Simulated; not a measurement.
# HfO2 (Pca2_1): relaxation of the atoms with PBE

Aim: the relaxation of the atoms of HfO2 with PBE.

Everything below comes from runs of the program. Logs are shortened: lines on timing, memory, paths and dates and some standing lists are left out, and cuts for length are marked.

## 1. The crystal as given

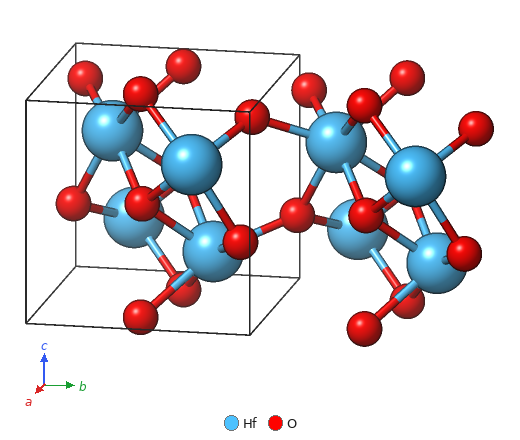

The structure, seen slightly off an axis (hafnium blue, oxygen red).

Measurements of this composition are mostly on another form, of space group No. 14.

## 2. Relaxation of the atoms, PBE

input.yaml

```yaml
crystal:
  lattice:
    - [5.21946336, 0.0, 0.0]
    - [0.0, 5.00476369, 0.0]
    - [0.0, 0.0, 5.03268505]
  atoms:
    - { symbol: Hf, position: [0.966994, 0.73252082, 0.74144035] }
    - { symbol: Hf, position: [0.533006, 0.73252082, 0.24144035] }
    - { symbol: Hf, position: [0.466994, 0.26747918, 0.74144035] }
    - { symbol: Hf, position: [0.033006, 0.26747918, 0.24144035] }
    - { symbol: O, position: [0.63212745, 0.9286454, 0.87926726] }
    - { symbol: O, position: [0.86787255, 0.9286454, 0.37926726] }
    - { symbol: O, position: [0.23394852, 0.53988305, 0.49229239] }
    - { symbol: O, position: [0.26605148, 0.53988305, 0.99229239] }
    - { symbol: O, position: [0.76605148, 0.46011695, 0.99229239] }
    - { symbol: O, position: [0.73394852, 0.46011695, 0.49229239] }
    - { symbol: O, position: [0.13212745, 0.0713546, 0.87926726] }
    - { symbol: O, position: [0.36787255, 0.0713546, 0.37926726] }
hamiltonian:
  xc: pbe
  pseudopotentials: { kind: paw }
kpoints:
  mp_grid: { grid: [4, 5, 4] }
scf:
  occupations: { method: fermi_dirac, width: 0.05 }
output:
  forces: true
  stress: true
  eigenvalues: true
  write_density: true
  write_potential: true
  elf: true
  volumetric_format: npy
relax:
  f_tol: 0.01
  max_steps: 40
```

Potentials or basis: built-in PAW.

Launch:

```bash
> dft run input.yaml --threads 4 --pin off --max-ram 11264MiB --backend cpu --events-out ev --progress --plain --runs-dir out
```

Log:

```text
Warning: output.stress: scf.convergence.dr2_threshold = 1e-7 eV (the SCF's general default) is looser than the 1.2e-9 eV advised for a printed stress (1e-10 eV for each atom of the cell: 12). What an SCF threshold leaves in a stress goes as its square root, and in the free energy as the threshold itself, and one threshold admits the most on a small cell: of the crystals measured, under no hybrid functional and no lock of the moments, on runs that ended without the residual-converged pass, on stresses that held no estimate of that error, the worst erred by over 100 MPa in a component at 1e-7 eV an atom and by under 5 at 1e-10. Every solve of this run answers to scf.convergence.dr2_threshold, and the tensor of one is reported: a single SCF on the reported geometry and on this run's grids (its basis.xc_grid and basis.ecutrho_ratio typed), with scf.convergence.dr2_threshold at 1.2e-9 eV or tighter, prints it and tightens no other solve. Else set scf.convergence.dr2_threshold to 1.2e-9 eV or tighter. The threshold is an SCF's pass mark: one that does not reach it within its budget of iterations ends unconverged, or closes short of it on a stop that the run arms, and scf.convergence.dr2_threshold's page says what that costs each kind of run
Warning: RAYON_NUM_THREADS=4 ignored (pool sized by the plan → 4); use --threads N
Engine: dft, aarch64-unknown-linux-gnu
Pseudopotentials: kind: paw
Pseudopotential: Hf, paw, valence charge 26, recommended cutoff 420 eV (normal), Hf.paw
Pseudopotential: O, paw, valence charge 6, recommended cutoff 420 eV (normal), O.paw
Functional definition: PBE
  parameter kappa = 0.804
  parameter beta = 0.06672455060314922
  exchange = pbe_x(kappa = kappa, mu = beta*pi^2/3)
  correlation = pbe_c(beta = beta)
Crystal: 12 atoms, lattice volume = 131.465 Å³
Basis set: ecut = 420 eV, 2577 PW (Γ), exchange–correlation on 72×72×72 points (8 copies of the dense FFT grid, shifted against one another)
Bands: 92, of which v1, the nominal top of the filled ones, is band 76 counted from 1 (75 counted from 0)
Symmetry: 4 space group operations
Space group: Pca21 (ITA 29), of the structure as read, at distance tolerance 5.1e-5 Å
k-points: 27 of 80 (time reversal used)
Non-local potential: Hf, projectors of the file, l = 0: 3, l = 1: 2, l = 2: 2, l = 3: 3
Non-local potential: O, projectors of the file, l = 0: 2, l = 1: 2, l = 2: 1
PAW form: soft (Blöchl's): semilocal exchange-correlation on the pseudo side does not see the compensation charge
PAW one-centre angular grid: Hf, 590 points (default); XC on 64 Gauss nodes
PAW one-centre angular grid: O, 110 points (default); XC on 64 Gauss nodes
Initial density: superposition of atomic densities (neutral atoms: chi_scale 0, normalization atom), corrected by the library's trained network
Initial wavefunctions: pseudopotential atomic-orbital guess
Functional: x = pbe(κ = 0.804, μ = 0.2195149727645171), c = pbe(β = 0.06672455060314922)
SCF iter   1: F=—  HF=-67446.244195 eV  |F-HF|=—  |Δ(HF+E_count)|=         —  Δρ=3.55e-3  dr2=1.16e-2  ethr=1.77e-3  ⟨swp⟩=5.4  Hψ=7760  notcnv=0  defer=75
preconditioner: auto → Resta (q_TF=auto, 2.795 Å⁻¹)  ε∞=5.5  [insulator: Δε(μ)=4.574 eV  Ē_g=18.271 eV  σ=0.050 eV  W_gap=1.00  n_scr=52 (ndim 8)  ℏωp=38.9 eV  f_vac=0.038  D(μ)=0.00/eV (n_scr^D=0)  ε∞_Penn≈5.5]
SCF iter   2: F=—  HF=-67446.244106 eV  |F-HF|=—  |Δ(HF+E_count)|=   8.87e-5  Δρ=1.68e-3  dr2=1.50e-3  ethr=7.66e-6  ⟨swp⟩=2.0  Hψ=4482  notcnv=0  defer=91
SCF iter   3: F=—  HF=-67446.244925 eV  |F-HF|=—  |Δ(HF+E_count)|=   8.19e-4  Δρ=7.84e-4  dr2=4.70e-4  ethr=9.85e-7  ⟨swp⟩=2.1  Hψ=2980  notcnv=0  defer=91
SCF iter   4: F=—  HF=-67446.245177 eV  |F-HF|=—  |Δ(HF+E_count)|=   2.52e-4  Δρ=1.36e-4  dr2=2.75e-5  ethr=3.09e-7  ⟨swp⟩=2.0  Hψ=3856  notcnv=0  defer=91
SCF iter   5: F=—  HF=-67446.245180 eV  |F-HF|=—  |Δ(HF+E_count)|=   2.97e-6  Δρ=8.42e-5  dr2=7.47e-6  ethr=1.81e-8  ⟨swp⟩=2.0  Hψ=4278  notcnv=0  defer=91
[... 60 lines left out ...]
  E_nonlocal   = -4586.667097
  E_hartree    = 10706.220907
  E_xc         = -1793.631918
  E_vxc        = -1822.585093  (∫ρ·V_xc dr)
  E_paw        = -28975.547326  (= ΣΔE_a)
  E_vpaw       = 5410.943543  (= ΣTr[D̂ρ^β])
  E_aug_tail   = 0.019805  (compensation charges beyond the density's cutoff)
  E_ewald      = -22560.136889
  E_smearing   = -0.000000  (= −TS)
  E_closure    = 0.000000  (closes the sum)
  Σ components = -67446.253791   (vs F -67446.253791, Δ=0.00e0)
--- Forces (eV/Å), atoms counted from 1 ---
  atom   1  Hf    -0.00197138    -0.00165167    -0.00024088
  atom   2  Hf     0.00197138    -0.00165167    -0.00024088
  atom   3  Hf    -0.00197138     0.00165167    -0.00024088
  atom   4  Hf     0.00197138     0.00165167    -0.00024088
  atom   5  O      0.00334047    -0.00208445     0.00080266
  atom   6  O     -0.00334047    -0.00208445     0.00080266
  atom   7  O     -0.00087149     0.00066785    -0.00057052
  atom   8  O      0.00087149     0.00066785    -0.00057052
  atom   9  O      0.00087149    -0.00066785    -0.00057052
  atom  10  O     -0.00087149    -0.00066785    -0.00057052
  atom  11  O      0.00334047     0.00208445     0.00080266
  atom  12  O     -0.00334047     0.00208445     0.00080266
  max |Σ_I F_I| component: 3.50e-5 eV/Å
--- Stress (GPa, compression-positive) ---
        9.020747       0.000000       0.000000
        0.000000       9.083896       0.000000
        0.000000       0.000000       8.631650
  P = ⅓ Tr σ = 8.9121 GPa (89.121 kbar)
--- Band table (eV; the first three rows and the last of 27) ---
  k-point 0: bands = ["-45.0850", "-45.0638", "-45.0636", "-45.0617", "-14.1943", "-14.1714", "-14.1672", "-13.8912", "-13.8486", "-13.8325", "-13.8188", "-13.8020", "-13.7964", "-13.6897", "-13.6782", "-13.6734", "-3.0329", "-1.6393", "-1.4122", "-1.3818", "-0.8884", "-0.7584", "-0.7431", "-0.6241", "5.0422", "5.0484", "5.0503", "5.0539", "5.0553", "5.0568", "5.0599", "5.0617", "5.0629", "5.0649", "5.0671", "5.0692", "5.0741", "5.0744", "5.0809", "5.0812", "5.0840", "5.0851", "5.0886", "5.0931", "5.1002", "5.1012", "5.1020", "5.1052", "5.1215", "5.1383", "5.1402", "5.2101", "9.6505", "9.7620", "9.8629", "10.5601", "10.7042", "10.7866", "12.0774", "12.1157", "12.1687", "12.1700", "12.7054", "12.9437", "13.1851", "13.1863", "13.3710", "13.5578", "13.7509", "14.0183", "14.0969", "14.3245", "14.5570", "15.0889", "15.1876", "15.2312", "20.2234", "20.5089", "20.5558", "21.0090", "21.1669", "21.2352", "21.2722", "21.5288", "21.6910", "22.0684", "22.8137", "22.8339", "22.9051", "22.9924", "23.6721", "23.7111"]
  k-point 1: bands = ["-45.0816", "-45.0652", "-45.0638", "-45.0636", "-14.1367", "-14.1347", "-14.1253", "-13.9494", "-13.8650", "-13.8379", "-13.8334", "-13.8109", "-13.7671", "-13.7299", "-13.7064", "-13.6904", "-2.7674", "-1.5946", "-1.5111", "-1.4342", "-0.9811", "-0.7572", "-0.7447", "-0.6994", "5.0392", "5.0452", "5.0506", "5.0509", "5.0518", "5.0584", "5.0588", "5.0635", "5.0645", "5.0668", "5.0688", "5.0692", "5.0728", "5.0754", "5.0789", "5.0797", "5.0860", "5.0892", "5.0923", "5.0932", "5.0986", "5.0997", "5.1029", "5.1053", "5.1219", "5.1373", "5.1416", "5.1927", "9.7770", "9.9494", "10.2789", "10.6230", "10.8950", "11.2388", "11.6075", "11.7140", "11.9651", "12.2880", "12.3928", "13.0208", "13.0655", "13.0850", "13.2441", "13.6485", "13.7672", "13.8900", "14.1399", "14.2186", "14.4757", "15.0134", "15.0836", "15.0870", "20.0201", "20.4316", "20.5154", "20.9257", "21.1693", "21.3137", "21.4140", "21.4815", "22.2844", "22.4294", "22.7990", "22.8688", "22.9539", "23.1300", "23.6109", "24.0322"]
  k-point 2: bands = ["-45.0734", "-45.0734", "-45.0637", "-45.0637", "-14.0544", "-14.0544", "-14.0379", "-14.0379", "-13.9229", "-13.9229", "-13.8225", "-13.8225", "-13.7413", "-13.7413", "-13.7262", "-13.7262", "-2.1187", "-2.1187", "-1.5026", "-1.5026", "-0.8760", "-0.8760", "-0.7516", "-0.7516", "5.0390", "5.0390", "5.0493", "5.0493", "5.0525", "5.0525", "5.0593", "5.0593", "5.0685", "5.0685", "5.0722", "5.0722", "5.0779", "5.0779", "5.0793", "5.0793", "5.0863", "5.0863", "5.0909", "5.0909", "5.0961", "5.0961", "5.1103", "5.1103", "5.1299", "5.1299", "5.1574", "5.1574", "10.0790", "10.0790", "10.9099", "10.9099", "11.1598", "11.1598", "11.6015", "11.6015", "11.6970", "11.6970", "12.6887", "12.6887", "12.7553", "12.7553", "13.3125", "13.3125", "13.6139", "13.6139", "14.2887", "14.2887", "14.9189", "14.9189", "14.9753", "14.9753", "19.9359", "19.9359", "20.6196", "20.6196", "21.4307", "21.4307", "21.4916", "21.4916", "22.7859", "22.7859", "22.8035", "22.8035", "23.3151", "23.3151", "24.3803", "24.3803"]
  k-point 26: bands = ["-45.0685", "-45.0685", "-45.0685", "-45.0685", "-14.1670", "-14.1670", "-14.1599", "-14.1599", "-13.7637", "-13.7637", "-13.7563", "-13.7563", "-13.7260", "-13.7260", "-13.7254", "-13.7254", "-1.8936", "-1.8936", "-1.8679", "-1.8679", "-0.7657", "-0.7657", "-0.7361", "-0.7361", "5.0436", "5.0436", "5.0477", "5.0477", "5.0592", "5.0592", "5.0603", "5.0603", "5.0682", "5.0682", "5.0719", "5.0719", "5.0770", "5.0770", "5.0792", "5.0792", "5.0895", "5.0895", "5.0911", "5.0911", "5.1017", "5.1017", "5.1024", "5.1024", "5.1266", "5.1266", "5.1318", "5.1318", "10.8222", "10.8222", "10.8743", "10.8743", "11.2888", "11.2888", "11.4071", "11.4071", "12.2944", "12.2944", "12.2955", "12.2955", "13.1004", "13.1004", "13.1221", "13.1221", "13.7047", "13.7047", "13.7635", "13.7635", "14.3702", "14.3702", "14.5657", "14.5657", "19.9344", "19.9344", "20.1417", "20.1417", "21.1650", "21.1650", "21.3322", "21.3322", "22.2293", "22.2293", "22.5149", "22.5149", "23.9827", "23.9827", "24.0094", "24.0094"]
--- Relaxed structure (6 steps of the walk, 6 accepted, 0 SCFs on fresh bases) ---
  F+E_penalty+E_count = -67446.25379129 eV   max|allowed force component| = 3.340e-3 eV/Å
  atoms:
    - { symbol: Hf, position: [0.9670706348903688, 0.7318847253579478, 0.7440529161692687] }
    - { symbol: Hf, position: [0.5329293651096313, 0.7318847253579478, 0.24405291616926877] }
    - { symbol: Hf, position: [0.46707063489036865, 0.2681152746420518, 0.7440529161692687] }
    - { symbol: Hf, position: [0.03292936510963126, 0.2681152746420518, 0.24405291616926877] }
    - { symbol: O, position: [0.6287724247811506, 0.9245970754138851, 0.8758702655993799] }
    - { symbol: O, position: [0.8712275752188495, 0.9245970754138851, 0.3758702655993801] }
    - { symbol: O, position: [0.23697044844810203, 0.5431661782434655, 0.4930768182313509] }
    - { symbol: O, position: [0.26302955155189794, 0.5431661782434655, 0.9930768182313509] }
    - { symbol: O, position: [0.763029551551898, 0.45683382175653436, 0.9930768182313509] }
    - { symbol: O, position: [0.7369704484481021, 0.45683382175653436, 0.4930768182313509] }
    - { symbol: O, position: [0.12877242478115042, 0.07540292458611443, 0.8758702655993799] }
    - { symbol: O, position: [0.3712275752188496, 0.07540292458611443, 0.3758702655993801] }
```

Wall time 1.8 min (4 threads of Arm Neoverse N1, shared host); peak memory 0.73 GiB.

Results:

```yaml
Free_energy: -67446.2538 eV
Energy_gained_by_relaxing: 0.7 meV/atom
Ionic_steps: 6
Pressure_after_relaxing: 8.9 GPa
Largest_force_after_relaxing: 0.004 eV/Å
Band_gap_on_the_k_mesh: 4.53 eV, indirect (least direct gap 4.72 eV)
```

Forces on the atoms (eV/Å):
```
Hf  -0.002 -0.002  0.000
Hf   0.002 -0.002  0.000
Hf  -0.002  0.002  0.000
Hf   0.002  0.002  0.000
O    0.003 -0.002  0.001
O   -0.003 -0.002  0.001
O   -0.001  0.001 -0.001
O    0.001  0.001 -0.001
O    0.001 -0.001 -0.001
O   -0.001 -0.001 -0.001
O    0.003  0.002  0.001
O   -0.003  0.002  0.001
```

Stress tensor (GPa, compression positive):
```
9.02 0.00 0.00
0.00 9.08 0.00
0.00 0.00 8.63
```

Step by step:
| step | energy change (eV) | largest force (eV/Å) |
| --- | --- | --- |
| 1 | 0.0000 | 0.1164 |
| 2 | -0.0045 | 0.0817 |
| 3 | -0.0075 | 0.0489 |
| 4 | -0.0081 | 0.0325 |
| 5 | -0.0086 | 0.0040 |
| 6 | -0.0086 | 0.0040 |

Final structure:
```
CELL_PARAMETERS angstrom
5.21946 0.00000 0.00000
0.00000 5.00476 0.00000
0.00000 0.00000 5.03269
ATOMIC_POSITIONS crystal
Hf 0.96707 0.73188 0.74405
Hf 0.53293 0.73188 0.24405
Hf 0.46707 0.26812 0.74405
Hf 0.03293 0.26812 0.24405
O 0.62877 0.92460 0.87587
O 0.87123 0.92460 0.37587
O 0.23697 0.54317 0.49308
O 0.26303 0.54317 0.99308
O 0.76303 0.45683 0.99308
O 0.73697 0.45683 0.49308
O 0.12877 0.07540 0.87587
O 0.37123 0.07540 0.37587
```

Levels at points of the mesh, in eV from the valence-band top:
```tsv
k point	band 74	band 75	band 76	band 77	band 78	band 79
(0.00, 0.00, 0.00)	-0.14	-0.04	0.00	4.99	5.28	5.32
(0.00, 0.00, -0.50)	-0.31	-0.26	-0.26	4.70	4.70	5.39
(-0.50, 0.00, 0.00)	-0.65	-0.37	-0.37	5.25	5.25	5.64
(-0.50, 0.00, -0.50)	-0.68	-0.68	-0.68	5.26	5.26	5.26
```

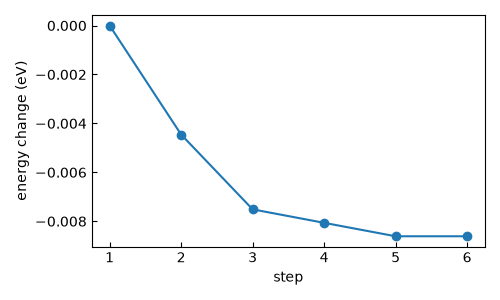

Energy along the run.

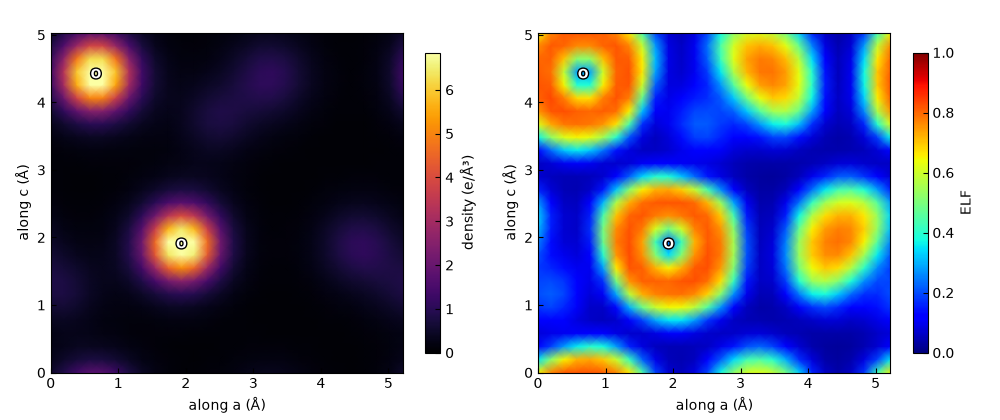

Density (left) and ELF (right) in the ac plane at y = 0.075 (fractional), which holds O. Only atoms in the plane are labelled; the density scale stops at 6.85 e/Å³. Both are smooth pseudo-fields of the valence electrons: close to the nuclei they are not physical.

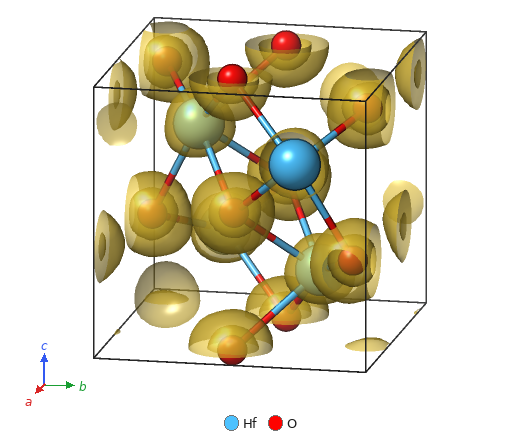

Surface of ELF = 0.78, just under the lower of the main maxima, in one cell; it is cut at the cell's faces.

Maxima of ELF: 0.84 in the shell around O, 0.6 Å from O.

Caveat: odd divisions of the mesh miss points on the zone boundary, where band edges often lie, so the gap on the mesh can be too wide; the pressure holds a Pulay correction of +0.8 GPa for the finite cutoff; spin-orbit coupling is left out, which moves the levels of the heavy elements; the thresholds are loose for stress. A k mesh can miss the band edges.
